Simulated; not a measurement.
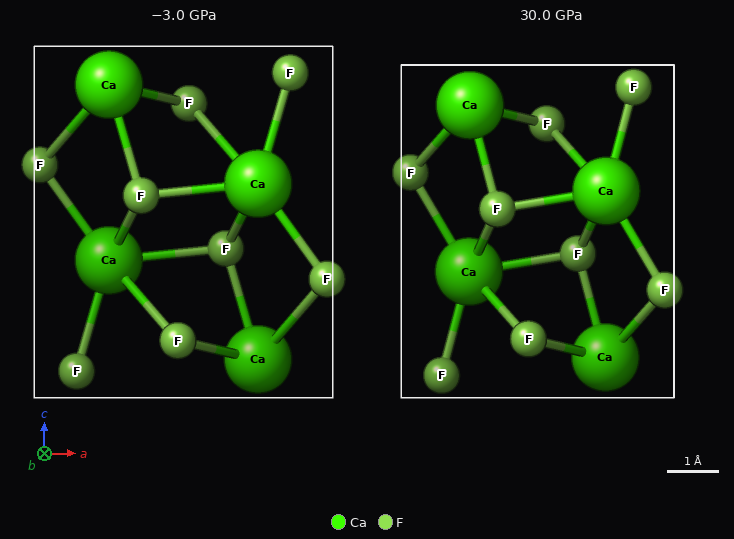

Solid CaF2 (set up in Pnma), relaxed (cell and atoms) at several target pressures. The picture shows the first and the last member. A ball-and-stick model of the cell of the calculation, seen along the b axis.

Computed with an electronic-structure code: DFT LDA, scalar-relativistic, plane waves, PAW. Settings: plane-wave cutoff 420 eV; k-point mesh 4 × 6 × 4 at −3.0 to 15.0, 4 × 8 × 4 at 30.0 GPa; occupations gaussian; smearing width 0.02 eV; no spin polarisation; cell and atoms relaxed; force threshold 0.008 eV/Å.

```json
{"pressure (GPa)": "−3.0", "volume (Å³/atom)": "11.883", "a (Å)": "5.857", "b (Å)": "3.529", "c (Å)": "6.899", "band gap (eV)": "7.79"}
{"pressure (GPa)": "0.0", "volume (Å³/atom)": "11.485", "a (Å)": "5.796", "b (Å)": "3.479", "c (Å)": "6.836", "band gap (eV)": "7.99"}
{"pressure (GPa)": "3.0", "volume (Å³/atom)": "?", "a (Å)": "?", "b (Å)": "?", "c (Å)": "?", "band gap (eV)": "?"}
{"pressure (GPa)": "8.0", "volume (Å³/atom)": "10.731", "a (Å)": "5.654", "b (Å)": "3.387", "c (Å)": "6.724", "band gap (eV)": "8.09"}
{"pressure (GPa)": "15.0", "volume (Å³/atom)": "10.255", "a (Å)": "5.548", "b (Å)": "3.334", "c (Å)": "6.654", "band gap (eV)": "8.12"}
{"pressure (GPa)": "30.0", "volume (Å³/atom)": "9.504", "a (Å)": "5.353", "b (Å)": "3.261", "c (Å)": "6.534", "band gap (eV)": "8.20"}
```

Estimate the missing row from the others, and compare with the calculation.

Murnaghan's form V = V₀(1 + B′P/B₀)^(−1/B′), with V₀ = 11.485 Å³ from the row at zero pressure, fits the other rows with B₀ = 98.9 GPa and B′ = 4.70 (largest miss 0.016 Å³). At 3.0 GPa it gives 11.485 × (1 + 4.70 × 3.0/98.9)^(−1/4.70) = 11.164 Å³ per atom. The calculation gives 11.166 Å³/atom (a = 5.739 Å, b = 3.440 Å, c = 6.788 Å). The estimate is 0.002 Å³/atom too low. For the gap a parabola through the rows −3.0, 0.0, 8.0 gives 8.10 eV, and the calculation 8.03 eV (semilocal gaps, lower than measured ones as a rule). From the first member to the last: Ca–Ca 3.515 → 3.162 Å, Ca–F 2.726 → 2.401 Å, Ca–Ca 3.529 → 3.261 Å.

The whole series:

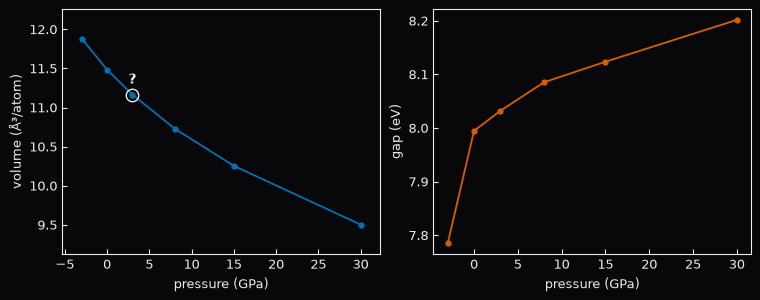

Timing: 6 of the runs behind this (inputs of 12 atoms) took 30 to 68 s of wall time each (median 39 s), on 2 threads of virtual AMD Turin (Zen 5). Of these: LDA cell relaxation, 68 s. Launch command: `dft run input.yaml --threads 2 --pin off --max-ram 5120MiB --backend cpu --events-out ev --progress --plain --runs-dir out`. The hosts were shared, so the times are rough. The program was a development build.
